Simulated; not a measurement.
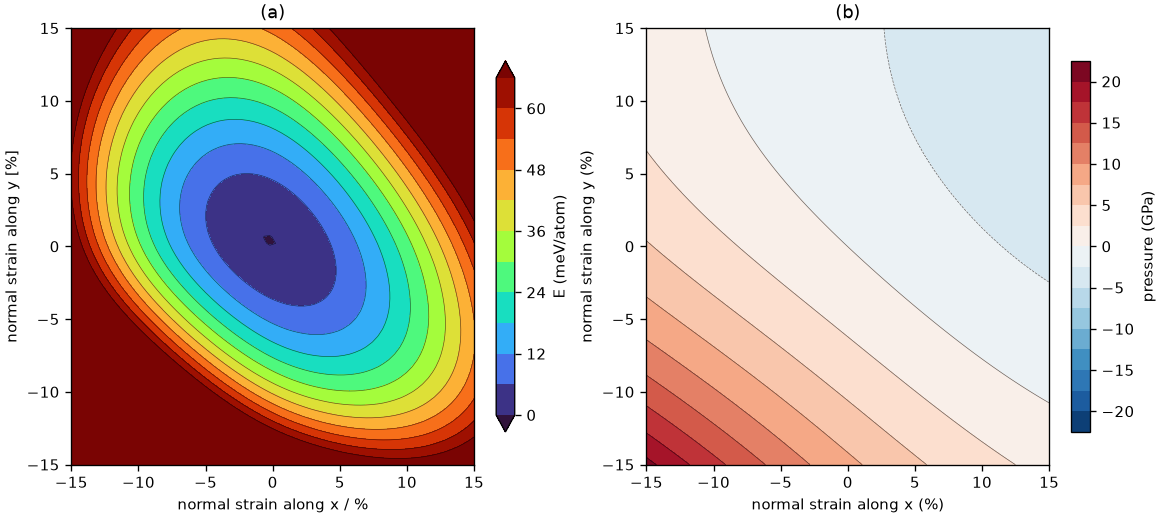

RbO (Immm, No. 71; 4 atoms in the cell). The energy is mapped over two homogeneous strains (x along [1 0 0], y along [0 1 0], z along [0 0 1] of the conventional cell). The first coordinate is: normal strain along x; the second: normal strain along y. Relaxed at each point: the atoms inside the fixed cell. The scan uses a 5 × 5 grid. Points are written as (first, second). Energies: meV/atom, counted from the lowest grid point. Theory: DFT PBEsol, scalar-relativistic, plane waves, PAW. Settings: cutoff 520 eV, k-mesh 8×8×8, methfessel-paxton smearing 0.2 eV, no spin polarisation.

Panel (a) is the energy and panel (b) the computed pressure on the same grid.

The picture shows filled contours, one colour for all values above the top of the scale. Between grid points the surface is interpolated.

How does the pressure vary over the map, and what is it at the lowest grid point?

It runs from −4.0 GPa at (15.0 %, 15.0 %) to 20.8 GPa at (−15.0 %, −15.0 %). At the lowest grid point, (0.0 %, 0.0 %), it is 0.0 GPa.

Cost: the run behind this (4 atoms in its input) needed 26 min on one thread of Arm Neoverse V1. Command: `dft run input.yaml --threads 1 --pin off --max-ram 2048MiB --backend cpu --events-out ev --progress --plain --runs-dir out`. The host was shared with other jobs. The program was a development build.
